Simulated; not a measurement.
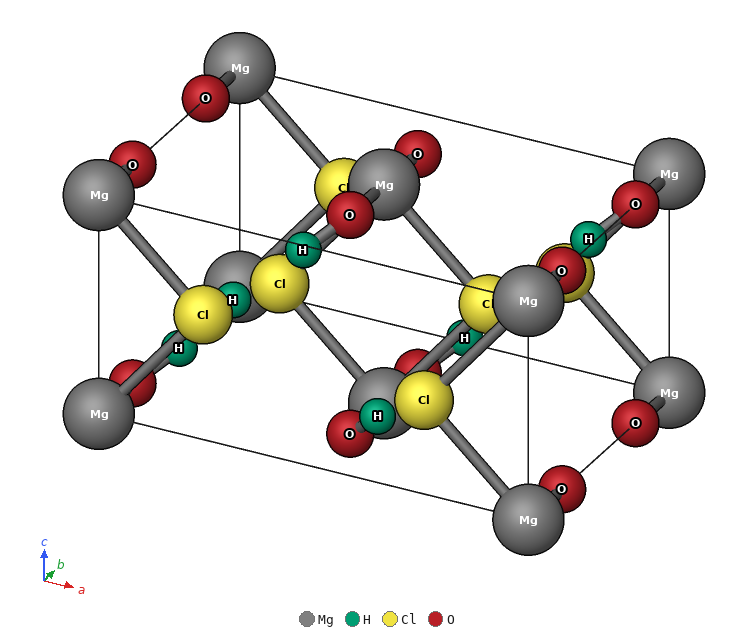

The figure gives a ball-and-stick picture of the atoms, viewed slightly off an axis. The wireframe shows the conventional unit cell.

The composition is MgH4Cl2O2.

Q: Which atoms are bonded to H?

A: One O.

Q: What extended units do the bonds make?

A: The bonds build MgH4Cl2O2 chains along [001].

The structure comes from a measured structure from the Crystallography Open Database. The final geometry of a relaxation with the program, DFT PBE+D3(BJ), scalar-relativistic, plane waves, PAW is shown.

Timing: the PBE+D3(BJ) cell relaxation behind this (9 atoms in its input) needed 22 s on 2 threads of AMD EPYC 7B13 (Zen 3), with a peak memory of 0.46 GiB. The host was shared, so the time is rough. The program was a development build.
